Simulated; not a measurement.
Run report: C, single-point calculation

C (slab, 4 atoms in the cell), computed with DFT PBE+D3(BJ), scalar-relativistic, plane waves, PAW, PAW set soft_1, no spin polarisation.

The structure derives from an entry of the Crystallography Open Database. Figures and captions count atoms from 1; the log counts them from 0 in places.

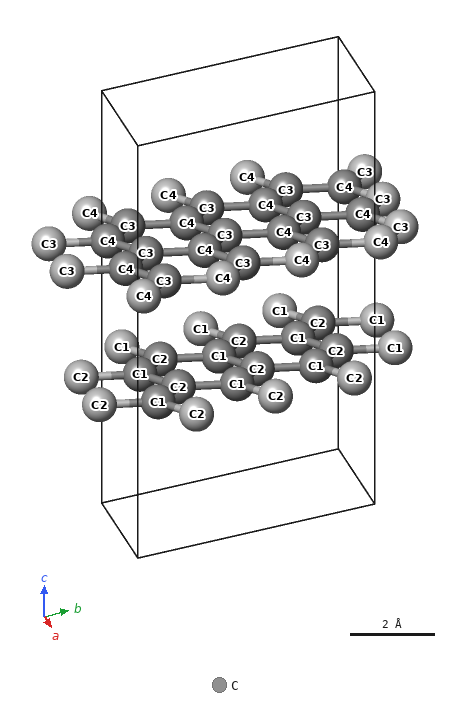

Figure 1. The input geometry (ball-and-stick view of the 2 × 3 repeat of the cell, with the vacuum cut short, seen slightly off an axis; neighbours outside the cell are drawn fainter; atoms are numbered from 1 in the order of the input). An atom can appear more than once, as a periodic image. Near neighbours in the periodic cell (some may lie outside the picture): C has 3 C at 1.42 Å.

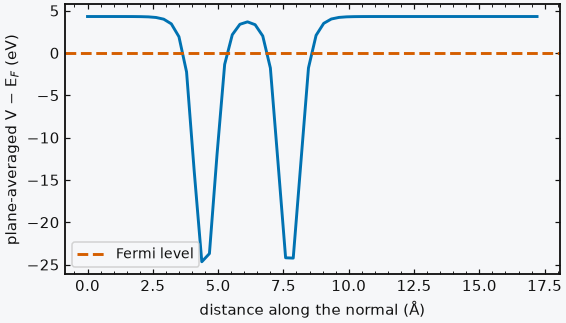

Figure 2. Plane average of the electrostatic potential energy of an electron across the cell, from the Fermi level. The vacuum level lies 4.30 eV above the Fermi level.

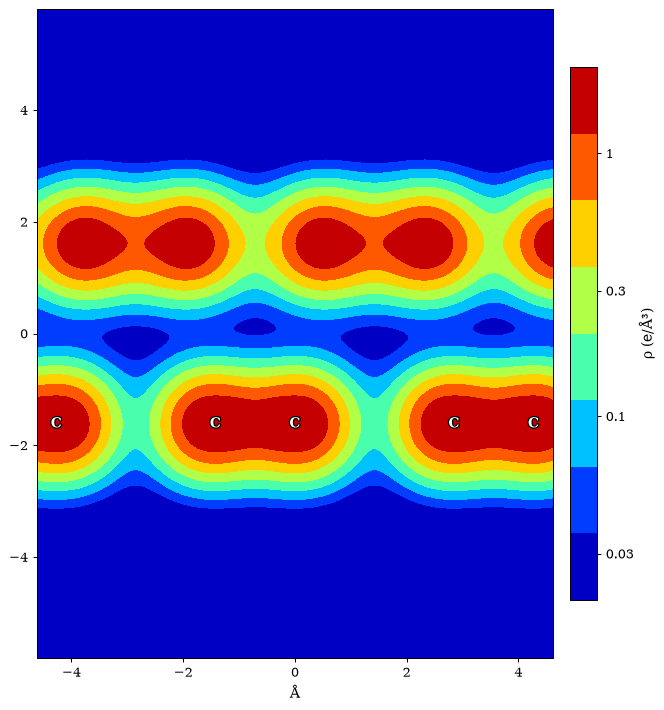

Figure 3. Valence charge density (pseudo) on the (110) plane of the calculation cell, a cut from vacuum to vacuum. The section cuts through C sites. C–C (1.42 Å): ρ at the midpoint is about 2 e/Å³, a local maximum along the line. The density dies away to nearly zero in the vacuum. The fields are those of the smooth PAW valence density.

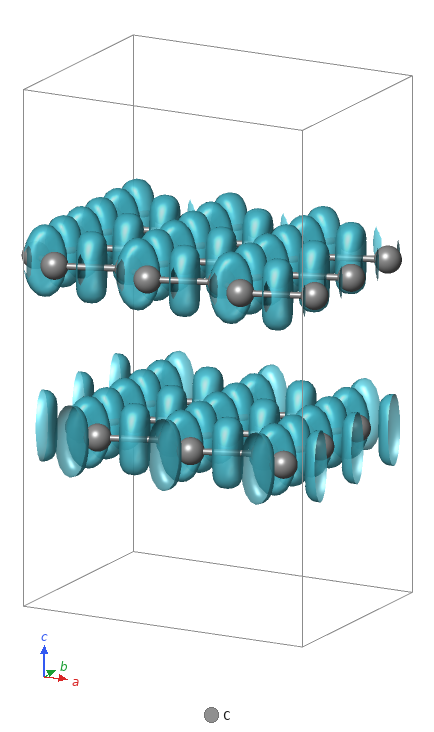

Figure 4. Isosurface of the electron localisation function at 0.8 (cyan), seen slightly off an axis. Core shells and regions of very low density are left out. Sticks mark near contacts. Along the contacts the grid gives the following. C–C (1.42 Å): the ELF peaks at about 0.95 between the atoms (a shared electron pair).

The input that produced these results follows, with the program's output.

### Input
```yaml
crystal:
  lattice:
    - [2.4656524409, 0.0, 0.0]
    - [-1.2328262205, 2.1353176507, 0.0]
    - [0.0, 0.0, 17.5000663885]
  atoms:
    - { symbol: C, position: [0.6666666667, 0.3333333333, 0.2571437784] }
    - { symbol: C, position: [0.3333333333, 0.6666666667, 0.2571418816] }
    - { symbol: C, position: [1.0, 0.3333333333, 0.4417164036] }
    - { symbol: C, position: [1.3333333333, 0.0, 0.4417145068] }
basis:
  ecutwfc: 420
kpoints:
  mp_grid: { grid: [15, 15, 1] }
hamiltonian:
  xc: pbe
  pseudopotentials: { kind: paw, paw: { folder: soft_1 } }
  dispersion: d3bj
scf:
  occupations: { method: gaussian, width: 0.1 }
output:
  forces: true
  eigenvalues: true
  write_density: true
  write_potential: true
  elf: true
  volumetric_format: npy
efield:
  axis: 3
  dipole_correction: true
  ramp_width: 0.04
```

Launched with:
```bash
dft run input.yaml --threads 1 --pin off --max-ram 3072MiB --backend cpu --events-out ev --progress --plain --runs-dir out
```

### The program's output
```
Warning: the atoms were moved onto the symmetric positions of the space group found under crystal.symmetry.tolerance 1.0e-5 (fractional; no operation is sought that the atoms, as they stand in a round, miss by more than twice it, and no atom is moved by as much as it), and the run uses the moved positions. Before a round's move an operation carried an atom to 3.32e-5 Å from where it should land, the largest such distance. Atom 0 (counting from 0) moved farthest, by 1.66e-5 Å; the longest move in fractions of the cell, of whichever atom, is 0.09 of the tolerance, in 1 round. To run the atoms as typed, lower crystal.symmetry.tolerance until the operations that they miss are no longer found, or set crystal.symmetry.detect: false (a key that needs symmetry detection or time reversal refuses this as the deck is read). The positions used, in the order of the run's atom list: position: [0.6666666667, 0.3333333333, 0.25714283000000004]; position: [0.3333333333, 0.6666666667, 0.25714283000000004]; position: [1.0, 0.3333333333, 0.4417154552]; position: [1.3333333333, 0.0, 0.4417154552]; The lattice was moved too: crystal.lattice keeps the space group found at crystal.symmetry.tolerance 1.0e-5 only nearly: the operation that it misses by the most changes a squared length by the fraction 5.16e-12. The run uses the lattice that is a stretch of the typed one, with no rotation, onto the one that keeps every operation to a double's rounding (on a very oblique basis the stretch itself rounds by more); the deck's lattice vector that moved farthest moved by 3.18e-12 Å. To run the lattice as typed, set crystal.symmetry.detect: false, as for the atoms. crystal.lattice made exact, in Å and degrees: [[2.4656524409027534, 1.5895404741814452e-12, 0.0], [-1.2328262205, 2.1353176506968206, 0.0], [0.0, 0.0, 17.5000663885]]. Pasted over the deck's crystal.lattice, beside positions in fractional coordinates, it runs the same cell (given as lengths and angles, that cell in the form's own orientation, a rigid turn of the misfit's size from the one run here, for which a checkpoint.post_process_only pass over this run's state can be refused: where this run relaxes nothing, give such a pass this deck's own crystal.lattice, as typed; behind a relaxation, as crystal.lattice, the state's own cell, identity.cell in its checkpoint.json), and a matrix so pasted ends this notice, except on a very skew basis of the lattice, where the rounding of the pasted numbers themselves can read as a misfit: the cell is then moved again, and that move is told again. The lattice as run is in this notice's lattice.as_run_ang field (Run.prep()["deck_notices"] in Python, the deck_notice line of an events file, deck_notices of dft run --dry-run=json, or deck_notices in record.json in the deck's checkpoint.write directory).
Engine: dft, aarch64-unknown-linux-gnu
Pseudopotentials: kind: paw
Pseudopotential: C, paw, valence charge 4, recommended cutoff 420 eV (normal), [file]
Functional definition: PBE
  parameter kappa = 0.804
  parameter beta = 0.06672455060314922
  exchange = pbe_x(kappa = kappa, mu = beta*pi^2/3)
  correlation = pbe_c(beta = beta)
Crystal: 4 atoms, lattice volume = 92.137 Å³
Basis set: ecut = 420 eV, 1745 PW (Γ), exchange–correlation on 36×36×240 points (8 copies of the dense FFT grid, shifted against one another)
Bands: 12, of which v1, the nominal top of the filled ones, is band 8 counted from 1 (7 counted from 0)
Symmetry: 2 space group operations
k-points: 64 of 225 (time reversal used)
Non-local potential: C, projectors of the file, l = 0: 2, l = 1: 2, l = 2: 1
PAW form: soft (Blöchl's): semilocal exchange-correlation on the pseudo side does not see the compensation charge
PAW one-centre angular grid: C, 110 points (default); XC on 64 Gauss nodes
Initial density: superposition of atomic densities (neutral atoms: chi_scale 0, normalization atom)
Initial wavefunctions: pseudopotential atomic-orbital guess
Functional: x = pbe(κ = 0.804, μ = 0.2195149727645171), c = pbe(β = 0.06672455060314922)
SCF iter   1: F=—  HF=-1006.419393 eV  |F-HF|=—  |Δ(HF+E_count)|=         —  Δρ=7.90e-2  dr2=5.11e0  ethr=3.10e-3  p=0.000 e·Å  D=3.24e-7 V/Å  ΔV_dip=-0.00 eV  dr2_dipole=5.19e-9  V_vac-E_F(+/−)=8.29/8.29 eV  ⟨swp⟩=6.3  Hψ=5339  notcnv=0
efield: sawtooth ramp at fractional position 0.8294 (placed from the atoms, in the widest stretch of the axis that holds none; the zero of the levels goes with the place), width 0.0400; the density the first Hamiltonian is built on has a dipole p = 0.000 e·Å; the dipole correction subtracts the counter field D = 3.24e-7 V/Å, which shifts the + side's vacuum level by -0.00 eV against the − side's; the planar-averaged density in the ramp window peaks in size at 9.0e-7 e/Å³
preconditioner: auto → none  [insulator: Δε(μ)=0.379 eV  Ē_g=16.296 eV  σ=0.100 eV  W_gap=0.99  n_scr=10 (ndim 8)  ℏωp=15.5 eV  f_vac=0.584  D(μ)=0.01/eV (n_scr^D=0)  ε∞_Penn≈1.9]
SCF iter   2: F=—  HF=-1004.338361 eV  |F-HF|=—  |Δ(HF+E_count)|=    2.08e0  Δρ=2.86e-2  dr2=4.47e-1  ethr=3.10e-3  p=0.000 e·Å  D=7.17e-5 V/Å  ΔV_dip=-0.00 eV  dr2_dipole=3.65e-8  V_vac-E_F(+/−)=5.15/5.15 eV  ⟨swp⟩=3.0  Hψ=2284  notcnv=0
SCF iter   3: F=—  HF=-1004.205470 eV  |F-HF|=—  |Δ(HF+E_count)|=   1.33e-1  Δρ=5.54e-3  dr2=1.39e-2  ethr=2.79e-3  p=-0.000 e·Å  D=-2.51e-4 V/Å  ΔV_dip=0.00 eV  dr2_dipole=4.82e-7  V_vac-E_F(+/−)=4.35/4.35 eV  ⟨swp⟩=3.2  Hψ=1945  notcnv=0
SCF iter   4: F=—  HF=-1004.209729 eV  |F-HF|=—  |Δ(HF+E_count)|=   4.26e-3  Δρ=1.97e-3  dr2=1.57e-2  ethr=8.66e-5  p=0.000 e·Å  D=9.18e-4 V/Å  ΔV_dip=-0.02 eV  dr2_dipole=6.34e-6  V_vac-E_F(+/−)=4.13/4.14 eV  ⟨swp⟩=2.9  Hψ=1712  notcnv=0
SCF iter   5: F=—  HF=-1004.205379 eV  |F-HF|=—  |Δ(HF+E_count)|=   4.35e-3  Δρ=1.17e-4  dr2=3.54e-5  ethr=8.66e-5  p=-0.000 e·Å  D=-9.65e-4 V/Å  ΔV_dip=0.02 eV  dr2_dipole=6.70e-6  V_vac-E_F(+/−)=4.32/4.31 eV  ⟨swp⟩=2.1  Hψ=1146  notcnv=0
SCF iter   6: F=—  HF=-1004.205444 eV  |F-HF|=—  |Δ(HF+E_count)|=   6.55e-5  Δρ=9.67e-5  dr2=7.55e-5  ethr=2.21e-7  p=0.001 e·Å  D=2.03e-3 V/Å  ΔV_dip=-0.04 eV  dr2_dipole=3.03e-5  V_vac-E_F(+/−)=4.28/4.32 eV  ⟨swp⟩=2.6  Hψ=1472  notcnv=0
SCF iter   7: F=—  HF=-1004.205426 eV  |F-HF|=—  |Δ(HF+E_count)|=   1.84e-5  Δρ=3.16e-5  dr2=5.47e-7  ethr=2.21e-7  p=-0.000 e·Å  D=-1.27e-4 V/Å  ΔV_dip=0.00 eV  dr2_dipole=1.10e-7  V_vac-E_F(+/−)=4.30/4.30 eV  ⟨swp⟩=2.3  Hψ=1058  notcnv=0
SCF iter   8: F=-1004.205426 eV  HF=-1004.205426 eV  |F-HF|=1.52e-9  |Δ(HF+E_count)|=   4.20e-7  Δρ=5.28e-6  dr2=2.25e-8  ethr=6.25e-10  p=-0.000 e·Å  D=-4.33e-6 V/Å  ΔV_dip=0.00 eV  dr2_dipole=2.08e-10  V_vac-E_F(+/−)=4.30/4.30 eV  ⟨swp⟩=14.0  Hψ=7488  notcnv=0
SCF 1 converged in 8 iterations: F = -1004.205426 eV  dr2 = 2.25e-8
  greatest PAW one-centre occupation: 0.673 electrons in one spin orbital (limit 2), on the C atom at site 3 (counted from 0), in its partial waves of l = 0
WARN: The output density's exchange-correlation potential varies sharply where the density is thin. Do not read a vacuum level from v_tot or v_xc, or from such a field of the output density. On a cell that repeats whose density bears no net charge and no dipole along the vacuum's axis use v_es (v_loc + v_h of the components); under efield.dipole_correction with no amplitude use v_es + v_field, which holds any external_charges[].barrier, or the levels of the report's work_function block, which leave it out; under a non-zero efield.amplitude the vacuum is tilted and has no level; on a cell that repeats and bears such a dipole with no correction it is tilted too, and efield.dipole_correction with no amplitude gives each side of its ramp a level where efield: is served; in a cell that repeats whose density bears a net charge (total_charge, or a fill off its count) it is curved and has none; of a slab under crystal.periodic whose density bears no net charge use v_es, which has a level on each side, short of where the two are joined; of another it falls or rises all the way out and has none; of a slab beside external_charges read slab_vacuum_level instead, which it has where they leave it neutral. The grid or the basis barely resolves most such structure, and the values can differ between equally converged runs; as a rule a tighter scf.convergence.dr2_threshold does not remove it. Where the density itself ripples (under the LDA too) a higher basis.ecutwfc lessens it. The files hold the spikes' plane waves up to the density's cutoff. Files: v_tot_of_output_density and the like, and their columns of v_z.tsv (output.write_potential); v_xc_of_output_density and the like, and their columns of v_comp_z.tsv (output.write_potential_components). Measured: with its Gaussian average of σ = 0.25 Å subtracted twice, the exchange-correlation potential is over 0.1 eV at 20 of the grid points where the equally averaged density (valence and model cores) is under 1e-3 e/Å³, and 0.311 eV at the most among them, at an averaged density of 2.3e-7 e/Å³. The input density's (outcome.potential() and, of a run that writes arrays, v_tot and v_xc) is over 0.1 eV, so measured, at 18 points of its own thin density, 0.333 eV at the most. See output.write_potential in the manual, Limitations
SCF converged after 8 iterations
Free energy (F): -1004.205426 eV
Harris-Foulkes:  -1004.205426 eV  (|F-HF|=1.52e-9)
Internal energy: -1004.205423 eV  (E = F + TS)
E sigma→0 (E₀):  -1004.205425 eV
Entropy (-TS):   -0.000003 eV (-0.001 meV/atom)
Fermi energy:    0.036213 eV
Dipole field:    D = 0.000024 V/Å  (p = 0.000012 e·Å, saw-weighted, corrected)
Work function:   Φ+ = 4.2993 eV   Φ− = 4.2997 eV
Levels:          The Fermi level and band energies are counted from a zero that moves with the ramp; work functions are not
--- Per-component energies (eV) ---
  E_band       = -145.504566
  E_kinetic    = 354.151128
  E_local      = -6282.436499  (includes V_loc(G=0)·N_el)
  E_nonlocal   = 93.756408
  E_hartree    = 2975.865790
  E_xc         = -187.859721
  E_vxc        = -231.347304  (∫ρ·V_xc dr)
  E_paw        = -400.395294  (= ΣΔE_a)
  E_vpaw       = -31.366326  (= ΣTr[D̂ρ^β])
  E_aug_tail   = 0.000065  (compensation charges beyond the density's cutoff)
  E_efield     = 0.000000  (sawtooth field / dipole correction)
  E_vefield    = 0.000000  (∫n·V_field dr)
  E_ewald      = 2443.204807
  E_disp       = -0.492108  (pairwise vdW)
  E_smearing   = -0.000003  (= −TS)
  E_closure    = -0.000000  (closes the sum)
  Σ components = -1004.205426   (vs F -1004.205426, Δ=0.00e0)
--- Forces (eV/Å), atoms counted from 1 ---
  atom   1  C      0.00980463     0.01334302    -0.05413588
  atom   2  C      0.00665308     0.01516256    -0.05413588
  atom   3  C     -0.00980256    -0.01334383     0.05403321
  atom   4  C     -0.00665482    -0.01516118     0.05403321
  max |Σ_I F_I| component: 2.05e-4 eV/Å
--- Band table (eV; the first three rows and the last of 64) ---
  k-point 0: bands = ["-19.5755", "-19.3735", "-8.1419", "-6.9672", "-2.9877", "-2.9871", "-2.9741", "-2.9735", "3.4922", "3.9248", "4.8454", "6.5287"]
  k-point 1: bands = ["-19.4699", "-19.2692", "-8.0142", "-6.8441", "-3.4159", "-3.3961", "-3.2079", "-3.1986", "3.6340", "4.0675", "4.9888", "6.6704"]
  k-point 2: bands = ["-19.1539", "-18.9568", "-7.6333", "-6.4771", "-4.5543", "-4.5158", "-3.7743", "-3.7612", "4.0593", "4.4950", "5.4191", "7.0945"]
  k-point 63: bands = ["-14.6673", "-14.5142", "-12.8538", "-12.7329", "-6.3568", "-6.3368", "-2.9256", "-2.0159", "1.4799", "2.3988", "7.3764", "7.5056"]
```

### Results in brief

| quantity | value |
| --- | --- |
| outcome | converged |
| electrons treated | 16 |
| free energy | −1004.2054 eV |
| vacuum level above the Fermi level, top face | 4.30 eV |
| vacuum level above the Fermi level, bottom face | 4.30 eV |
| Fermi energy | 0.036 eV |
| gap on the k-point mesh | 0.48 eV |
| vacuum level above the Fermi level (upper face) | 4.30 eV |
| largest force (length of the vector) | 0.057 eV/Å |
| hardware | 1 thread of Arm Neoverse V2, 24 GiB of memory available, shared host |
| wall time | 11 s |
| peak memory | 0.36 GiB |

The program warns: the structure was made exactly symmetric; the exchange-correlation potential is rough where the density is thin.
